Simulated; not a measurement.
System: PbS, space group R3m (No. 160).

Structure:
```yaml
crystal:
  lattice:
    - [2.11266, 1.21975, 3.45192]
    - [-2.11266, 1.21975, 3.45192]
    - [0.00000, -2.43949, 3.45192]
  atoms:
    - { symbol: Pb, position: [0.98057, 0.98057, 0.98057] }
    - { symbol: S, position: [0.47504, 0.47504, 0.47504] }
```

Method: all-electron LAPW DFT, no spin polarisation; energies at scaled volumes of the given cell, shape and fractions fixed, counted from the fit's minimum, third-order Birch-Murnaghan fit. Level: PBEsol.

k mesh 8×8×8; occupations Fermi–Dirac; smearing width 0.05 eV; potentials all electron LAPW, scalar relativistic; program settings basis error eV/atom 0.001.

Predict the energy against volume. The volume takes the values 25.08, 25.62, 26.15, 26.69, 27.22, 27.75, 28.29 Å³/atom.

A third-order Birch–Murnaghan fit gives V0 = 25.72 Å³/atom, B0 = 59.3 GPa and B′ = 4.2. The energy is 3.04 meV/atom at volume 25.08 Å³/atom and 40.19 meV/atom at 28.29 Å³/atom; the lowest computed point is at volume 25.62 Å³/atom (0.08 meV/atom), in a single well.

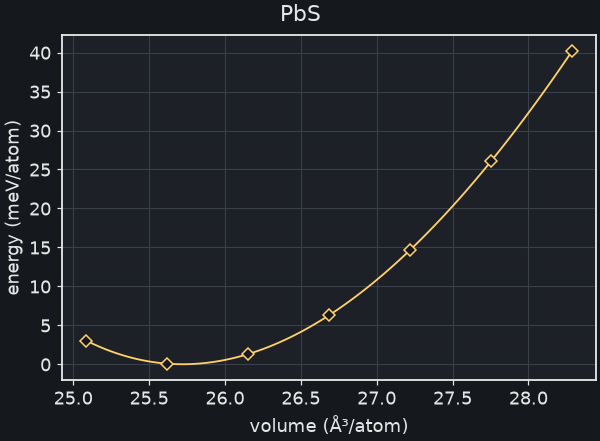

Note: spin-orbit coupling left out, heavy elements; the atomic fractions, and in a volume scan the shape, are frozen while scaling, which makes layered, chain and framework solids too stiff.

The PBEsol equation of state behind this (2 atoms in its input) needed 1.8 min (wall time) on one thread of Intel Xeon Platinum 8488C (Sapphire Rapids). The host was shared, so the time is rough. The program was a development build.
